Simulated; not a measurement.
**Run report: MgScAlO4, geometry relaxation (part 2 of 2)**

The same run, continued: MgScAlO4 (R3m, 7 atoms in the cell); DFT LDA, scalar-relativistic, plane waves, PAW, no spin polarisation; cutoff 420 eV, 9×9×9 k-mesh, Gaussian smearing of 0.02 eV. The structure derives from a Materials Project entry.

Geometry of the input (Å; fractional positions):
```
1.6048  0.9265  8.1915
-1.6048  0.9265  8.1915
0.0000  -1.8531  8.1915
Mg 0.7826  0.7826  0.7826
Sc 0.9955  0.9955  0.9955
Al 0.2134  0.2134  0.2134
O  0.8793  0.8793  0.8793
O  0.1379  0.1379  0.1379
O  0.7030  0.7030  0.7030
O  0.2880  0.2880  0.2880
```

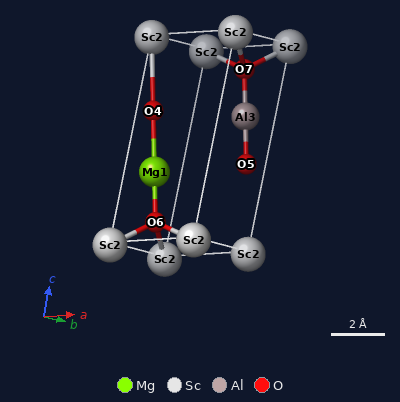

**Figure 1.** The geometry at step 2 of the log (ball-and-stick view of the reduced cell, seen at an oblique angle; atoms are numbered from 1 in the order of the input).

## The program's output, continued
```
SCF iter   1: F=—  HF=-6737.058293 eV  |F-HF|=—  |Δ(HF+E_count)|=         —  Δρ=3.78e-5  dr2=1.12e-6  ethr=2.34e-9  ⟨swp⟩=2.1  Hψ=11191  notcnv=0
preconditioner: auto → Resta (q_TF=auto, 2.545 Å⁻¹)  ε∞=3.9  [insulator: Δε(μ)=4.503 eV  Ē_g=15.625 eV  σ=0.020 eV  W_gap=1.00  n_scr=24 (ndim 8)  ℏωp=26.8 eV  f_vac=0.008  D(μ)=0.00/eV (n_scr^D=0)  ε∞_Penn≈3.9]
SCF iter   2: F=—  HF=-6737.058292 eV  |F-HF|=—  |Δ(HF+E_count)|=   2.24e-7  Δρ=1.79e-5  dr2=3.19e-7  ethr=2.33e-9  ⟨swp⟩=1.0  Hψ=2635  notcnv=0
SCF iter   3: F=—  HF=-6737.058292 eV  |F-HF|=—  |Δ(HF+E_count)|=   9.16e-8  Δρ=2.79e-6  dr2=1.58e-8  ethr=6.65e-10  ⟨swp⟩=2.0  Hψ=4501  notcnv=0
iter 4 did not close the SCF: its close was put off for the readings that it lacked (scf_convergence_deferred on its scf_iter line)
SCF iter   4: F=-6737.058292 eV  HF=-6737.058292 eV  |F-HF|=1.39e-9  |Δ(HF+E_count)|=   4.50e-9  Δρ=1.20e-6  dr2=1.83e-9  ethr=3.30e-11  ⟨swp⟩=2.0  Hψ=4311  notcnv=0
iter 5 did not close the SCF: its close was put off for the readings that it lacked (scf_convergence_deferred on its scf_iter line)
SCF iter   5: F=-6737.058292 eV  HF=-6737.058292 eV  |F-HF|=1.66e-10  |Δ(HF+E_count)|=  6.83e-10  Δρ=5.37e-7  dr2=2.03e-10  ethr=3.81e-12  ⟨swp⟩=2.0  Hψ=3707  notcnv=0
SCF iter   6: F=-6737.058292 eV  HF=-6737.058292 eV  |F-HF|=4.55e-12  |Δ(HF+E_count)|=  5.82e-11  Δρ=1.30e-7  dr2=1.22e-11  ethr=1.00e-12  ⟨swp⟩=4.9  Hψ=12572  notcnv=0
SCF 4 converged in 6 iterations: F = -6737.058292 eV  dr2 = 1.22e-11
relax step   4: F+E_penalty+E_count = -6737.05829231 eV  Δ(F+E_penalty+E_count) = -2.145e-6 eV  max|allowed force component| = 3.362e-3 eV/Å  Δτ_max = 0.0003 Å  P = +0.010 GPa  Ω = 72.922 Å³  energy of the carried Pulay correction = +9.030e-4 eV  (6 SCF iters, accepted)
Initial wavefunctions: pseudopotential atomic-orbital guess (no wavefunctions were taken with the density)
iter 1 solved again at ethr=1.55e-8 eV; its pass at ethr=3.10e-3 eV (dr2=7.44e-6 eV) is discarded
SCF iter   1: F=—  HF=-6737.057444 eV  |F-HF|=—  |Δ(HF+E_count)|=         —  Δρ=2.24e-5  dr2=5.41e-8  ethr=1.55e-8  ⟨swp⟩=3.2  Hψ=19388  notcnv=0
preconditioner: auto → Resta (q_TF=auto, 2.545 Å⁻¹)  ε∞=3.9  [insulator: Δε(μ)=4.502 eV  Ē_g=15.625 eV  σ=0.020 eV  W_gap=1.00  n_scr=24 (ndim 8)  ℏωp=26.8 eV  f_vac=0.008  D(μ)=0.00/eV (n_scr^D=0)  ε∞_Penn≈3.9]
SCF iter   2: F=—  HF=-6737.057444 eV  |F-HF|=—  |Δ(HF+E_count)|=   2.81e-8  Δρ=1.04e-5  dr2=9.95e-9  ethr=1.13e-10  ⟨swp⟩=2.0  Hψ=4149  notcnv=0
SCF iter   3: F=—  HF=-6737.057444 eV  |F-HF|=—  |Δ(HF+E_count)|=   1.94e-9  Δρ=2.17e-6  dr2=4.76e-10  ethr=2.07e-11  ⟨swp⟩=2.0  Hψ=3810  notcnv=0
iter 4 did not close the SCF: its close was put off for the readings that it lacked (scf_convergence_deferred on its scf_iter line)
SCF iter   4: F=-6737.057444 eV  HF=-6737.057444 eV  |F-HF|=0.00e0  |Δ(HF+E_count)|=  1.20e-10  Δρ=8.19e-8  dr2=2.43e-12  ethr=1.00e-12  ⟨swp⟩=2.3  Hψ=4121  notcnv=0
iter 5 did not close the SCF: its close was put off for the readings that it lacked (scf_convergence_deferred on its scf_iter line)
SCF iter   5: F=-6737.057444 eV  HF=-6737.057444 eV  |F-HF|=9.09e-13  |Δ(HF+E_count)|=    0.00e0  Δρ=2.30e-8  dr2=4.42e-13  ethr=1.00e-12  ⟨swp⟩=1.0  Hψ=2635  notcnv=0
iter 6 did not close the SCF: its close was put off for the readings that it lacked (scf_convergence_deferred on its scf_iter line)
SCF iter   6: F=-6737.057444 eV  HF=-6737.057444 eV  |F-HF|=9.09e-13  |Δ(HF+E_count)|=    0.00e0  Δρ=5.86e-9  dr2=6.85e-14  ethr=1.00e-12  ⟨swp⟩=1.0  Hψ=2635  notcnv=0
iter 7 did not close the SCF: its close was put off for the readings that it lacked (scf_convergence_deferred on its scf_iter line)
SCF iter   7: F=-6737.057444 eV  HF=-6737.057444 eV  |F-HF|=1.82e-12  |Δ(HF+E_count)|=  1.82e-12  Δρ=2.59e-9  dr2=5.61e-15  ethr=1.00e-12  ⟨swp⟩=1.0  Hψ=2635  notcnv=0
SCF iter   8: F=-6737.057444 eV  HF=-6737.057444 eV  |F-HF|=1.82e-12  |Δ(HF+E_count)|=  1.82e-12  Δρ=7.08e-10  dr2=2.89e-16  ethr=1.00e-12  ⟨swp⟩=2.5  Hψ=7579  notcnv=0
SCF 5 converged in 8 iterations: F = -6737.057444 eV  dr2 = 2.89e-16
relax step   5: F+E_penalty+E_count = -6737.05744352 eV  Δ(F+E_penalty+E_count) = +8.488e-4 eV  max|allowed force component| = 3.368e-3 eV/Å  Δτ_max = 0.0000 Å  P = -0.010 GPa  Ω = 72.922 Å³  stress off target by 2.04e-2 GPa  SCF on the basis re-selected at this cell (its energy is not comparable with the rows above)  (8 SCF iters)
basis re-selected at this cell: Δ(F+E_penalty+E_count) = +8.488e-4 eV, ΔP = -0.020 GPa vs the last step (what re-selecting the basis moved, of the pressure what is left beyond the Pulay correction that the steps carried, after the strain that the cell walked since its last selection, with what the two solves' SCF thresholds leave and, on support functions, any second-order correction that the steps lacked; it is no measure of the basis error at this ecutwfc). This SCF's stress stands 2.04e-2 GPa from its target on what of the cell is left free (relax.cell.stress_tol is 5.00e-2 GPa) and its largest allowed force component is 3.37e-3 eV/Å (relax.f_tol is 5.00e-3 eV/Å): within both
SCF converged after 8 iterations
Free energy (F): -6737.057444 eV
Harris-Foulkes:  -6737.057444 eV  (|F-HF|=1.82e-12)
Internal energy: -6737.057444 eV  (E = F + TS)
E sigma→0 (E₀):  -6737.057444 eV
Fermi energy:    9.477638 eV
--- Per-component energies (eV) ---
  E_band       = -456.128636
  E_kinetic    = 1075.736963
  E_local      = -3751.473862  (includes V_loc(G=0)·N_el)
  E_nonlocal   = 387.507928
  E_hartree    = 1352.349528
  E_xc         = -468.895797
  E_vxc        = -578.255354  (∫ρ·V_xc dr)
  E_paw        = -2212.419275  (= ΣΔE_a)
  E_vpaw       = -294.353623  (= ΣTr[D̂ρ^β])
  E_aug_tail   = 0.010255  (compensation charges beyond the density's cutoff)
  E_ewald      = -3120.771989
  E_core_change = 0.898805  (= ΣΔE_core)
  E_smearing   = -0.000000  (= −TS)
  E_closure    = 0.000000  (closes the sum)
  Σ components = -6737.057444   (vs F -6737.057444, Δ=0.00e0)
--- Forces (eV/Å), atoms counted from 1 ---
  atom   1  Mg     0.00000000     0.00000000    -0.00298508
  atom   2  Sc     0.00000000     0.00000000    -0.00247050
  atom   3  Al     0.00000000     0.00000000    -0.00336649
  atom   4  O      0.00000000    -0.00000000     0.00193049
  atom   5  O      0.00000000    -0.00000000     0.00288975
  atom   6  O      0.00000000    -0.00000000     0.00226643
  atom   7  O      0.00000000    -0.00000000     0.00174572
  max |Σ_I F_I| component: 1.03e-5 eV/Å
--- Stress (GPa, compression-positive) ---
       -0.020369       0.000000       0.000000
        0.000000      -0.020369      -0.000000
        0.000000      -0.000000       0.011954
  P = ⅓ Tr σ = -0.0096 GPa (-0.096 kbar)
--- Band table (eV; the first three rows and the last of 85) ---
  k-point 0: bands = ["-63.7233", "-39.2191", "-31.1726", "-31.1525", "-31.1525", "-18.3379", "-17.9283", "-17.9283", "-10.8999", "-9.1674", "-8.8003", "-7.8261", "2.5719", "4.1445", "4.1488", "4.1488", "4.8093", "4.8093", "4.8814", "6.2644", "6.2644", "6.9773", "6.9773", "7.2058", "11.7288", "12.2540", "12.2540", "12.9312", "14.4670", "15.3997", "15.3997"]
  k-point 1: bands = ["-63.7230", "-39.2110", "-31.1722", "-31.1571", "-31.1535", "-18.3169", "-18.0135", "-17.9421", "-10.8011", "-9.0692", "-8.7509", "-7.8919", "2.7026", "3.4022", "4.0632", "4.1672", "4.6326", "4.8929", "5.4817", "6.1376", "6.2416", "6.5462", "6.8700", "7.1908", "12.1589", "12.3053", "12.4352", "12.9527", "14.1997", "15.3824", "15.5628"]
  k-point 2: bands = ["-63.7222", "-39.1905", "-31.1724", "-31.1675", "-31.1562", "-18.2727", "-18.2109", "-17.9766", "-10.5356", "-8.8600", "-8.6250", "-8.0326", "2.4467", "3.0826", "3.8575", "3.8741", "4.4966", "5.0972", "5.4111", "5.9156", "6.1589", "6.4570", "6.6588", "6.9585", "12.0905", "12.8427", "12.9501", "13.2856", "14.0739", "15.3709", "15.6406"]
  k-point 84: bands = ["-63.7230", "-39.2110", "-31.1722", "-31.1571", "-31.1535", "-18.3170", "-18.0135", "-17.9421", "-10.7846", "-9.2432", "-8.5059", "-7.9802", "2.8520", "3.1753", "4.0691", "4.1549", "4.7038", "4.8758", "5.6191", "6.1350", "6.2750", "6.4570", "6.8474", "7.1295", "12.1952", "12.4383", "12.4880", "12.9883", "13.8395", "15.2861", "15.3765"]
--- Relaxed structure (4 steps of the walk, 4 accepted, 1 SCFs on fresh bases) ---
  F+E_penalty+E_count = -6737.05744352 eV   max|allowed force component| = 3.368e-3 eV/Å   (the final SCF, on the basis selected at the relaxed cell)
  cell:  # Å, volume = 72.9219 Å³
    - [1.603591688579077, 0.9258340930547194, 8.186153956368674]
    - [-1.603591688579077, 0.9258340930547194, 8.186153956368674]
    - [-4.67029637473747e-34, -1.8516681861594084, 8.186153956363023]
  atoms:
    - { symbol: Mg, position: [0.7826108562741131, 0.7826108562741131, 0.782610856274113] }
    - { symbol: Sc, position: [0.9954946925143285, 0.9954946925143285, 0.9954946925143284] }
    - { symbol: Al, position: [0.2133295645926254, 0.2133295645926254, 0.2133295645926254] }
    - { symbol: O, position: [0.879301593448594, 0.879301593448594, 0.8793015934485938] }
    - { symbol: O, position: [0.1379234028157027, 0.1379234028157027, 0.13792340281570267] }
    - { symbol: O, position: [0.703018180411669, 0.703018180411669, 0.7030181804116689] }
    - { symbol: O, position: [0.2880183698429683, 0.2880183698429683, 0.28801836984296825] }
```

## Trajectory as extended XYZ (Å, eV, eV/Å), 5 frames, from step=1 to step=5
```
7
Lattice="1.6048 0.9265 8.1915 -1.6048 0.9265 8.1915 0.0000 -1.8531 8.1915" Properties=species:S:1:pos:R:3:forces:R:3 step=1 energy=-6737.05716 pressure_GPa=-0.41
Mg    0.0000    0.0000   19.2332    0.0000   0.0000  -0.0110
Sc    0.0000    0.0000   24.4638    0.0000   0.0000  -0.0072
Al    0.0000    0.0000    5.2433    0.0000   0.0000  -0.0187
O     0.0000    0.0000   21.6082    0.0000   0.0000   0.0046
O     0.0000    0.0000    3.3898    0.0000   0.0000   0.0065
O     0.0000    0.0000   17.2752    0.0000   0.0000   0.0149
O     0.0000    0.0000    7.0775    0.0000   0.0000   0.0108
7
Lattice="1.6042 0.9262 8.1880 -1.6042 0.9262 8.1880 0.0000 -1.8524 8.1880" Properties=species:S:1:pos:R:3:forces:R:3 step=2 energy=-6737.05782 pressure_GPa=-0.18
Mg    0.0000    0.0000   19.2245    0.0000   0.0000  -0.0113
Sc    0.0000    0.0000   24.4531    0.0000   0.0000  -0.0047
Al    0.0000    0.0000    5.2409    0.0000   0.0000  -0.0139
O     0.0000    0.0000   21.5991    0.0000   0.0000   0.0023
O     0.0000    0.0000    3.3880    0.0000   0.0000   0.0071
O     0.0000    0.0000   17.2677    0.0000   0.0000   0.0187
O     0.0000    0.0000    7.0748    0.0000   0.0000   0.0018
7
Lattice="1.6036 0.9258 8.1864 -1.6036 0.9258 8.1864 0.0000 -1.8516 8.1864" Properties=species:S:1:pos:R:3:forces:R:3 step=3 energy=-6737.05829 pressure_GPa=0.01
Mg    0.0000    0.0000   19.2206    0.0000   0.0000  -0.0053
Sc    0.0000    0.0000   24.4486    0.0000   0.0000  -0.0014
Al    0.0000    0.0000    5.2393    0.0000   0.0000  -0.0072
O     0.0000    0.0000   21.5949    0.0000   0.0000   0.0021
O     0.0000    0.0000    3.3873    0.0000   0.0000   0.0042
O     0.0000    0.0000   17.2658    0.0000   0.0000   0.0000
O     0.0000    0.0000    7.0732    0.0000   0.0000   0.0076
7
Lattice="1.6036 0.9258 8.1862 -1.6036 0.9258 8.1862 0.0000 -1.8517 8.1862" Properties=species:S:1:pos:R:3:forces:R:3 step=4 energy=-6737.05829 pressure_GPa=0.01
Mg    0.0000    0.0000   19.2197    0.0000   0.0000  -0.0030
Sc    0.0000    0.0000   24.4478    0.0000   0.0000  -0.0025
Al    0.0000    0.0000    5.2390    0.0000   0.0000  -0.0034
O     0.0000    0.0000   21.5943    0.0000   0.0000   0.0019
O     0.0000    0.0000    3.3872    0.0000   0.0000   0.0029
O     0.0000    0.0000   17.2650    0.0000   0.0000   0.0023
O     0.0000    0.0000    7.0733    0.0000   0.0000   0.0017
7
Lattice="1.6036 0.9258 8.1862 -1.6036 0.9258 8.1862 0.0000 -1.8517 8.1862" Properties=species:S:1:pos:R:3:forces:R:3 step=5 energy=-6737.05744 pressure_GPa=-0.01
Mg    0.0000    0.0000   19.2197    0.0000   0.0000  -0.0030
Sc    0.0000    0.0000   24.4478    0.0000   0.0000  -0.0025
Al    0.0000    0.0000    5.2390    0.0000   0.0000  -0.0034
O     0.0000    0.0000   21.5943    0.0000   0.0000   0.0019
O     0.0000    0.0000    3.3872    0.0000   0.0000   0.0029
O     0.0000    0.0000   17.2650    0.0000   0.0000   0.0023
O     0.0000    0.0000    7.0733    0.0000   0.0000   0.0017
```

## Results in brief

| quantity | value |
| --- | --- |
| outcome | converged |
| space group (tolerance 0.01 Å) | R3m (160) |
| electrons treated | 48 |
| free energy | −6737.0574 eV |
| Fermi energy | 9.478 eV |
| gap on the k-point mesh | 4.50 eV |
| pressure | −0.01 GPa |
| final volume | 72.92 Å³ |
| largest force (length of the vector) at the end | 0.003 eV/Å |
| final cell | a = 8.393 Å, b = 8.393 Å, c = 8.393 Å, α = 22.03°, β = 22.03°, γ = 22.03° |
| hardware | 2 threads of Intel Xeon @ 2.50GHz (Skylake/Cascade Lake), 189 GiB of memory available, shared host |
| wall time | 3.2 min (CPU time 3.8 min) |
| peak memory | 0.48 GiB |
